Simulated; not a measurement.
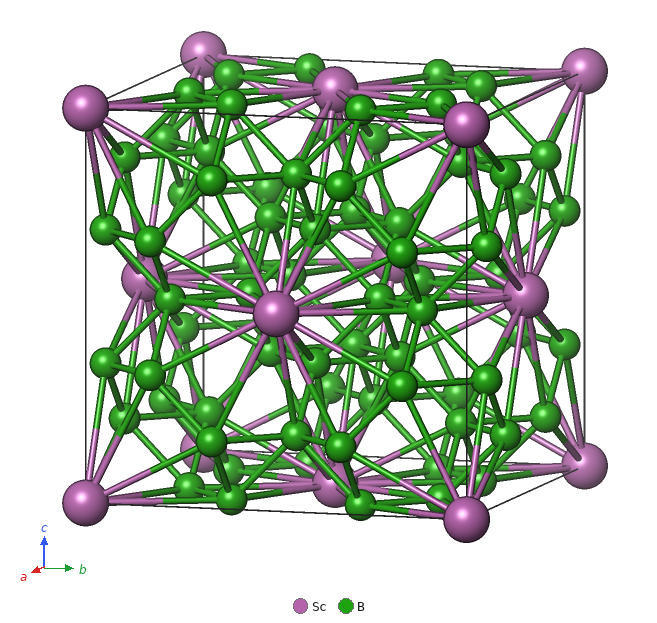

Structure drawing (ball-and-stick), viewed slightly off an axis. The frame is the conventional unit cell; atoms at its boundary are shown with their periodic copies.

Cell: a = 7.35 Å, b = 7.35 Å, c = 7.35 Å, α = 90.00°, β = 90.00°, γ = 90.00°.

The composition is ScB$_{12}$.

### What are the crystal system and the lattice centring?

Face-centred cubic.

### To which atoms is each B bonded?

Five B and two Sc (about 1.7 to 1.8 Å to B, 2.7 Å to Sc).

### What extended units do the bonds make?

The bonds build a three-dimensional framework.

The cell started as a structure listed in the Materials Project. The picture shows the end point of a geometry optimisation with the program, DFT PBE+D3(BJ), scalar-relativistic, plane waves, PAW.

The PBE+D3(BJ) cell relaxation behind this (13 atoms in its input) took 27 s of wall time on one thread of Arm Neoverse V2, with a peak memory of 0.45 GiB. The host was shared, so the time is rough. The program was a development build.
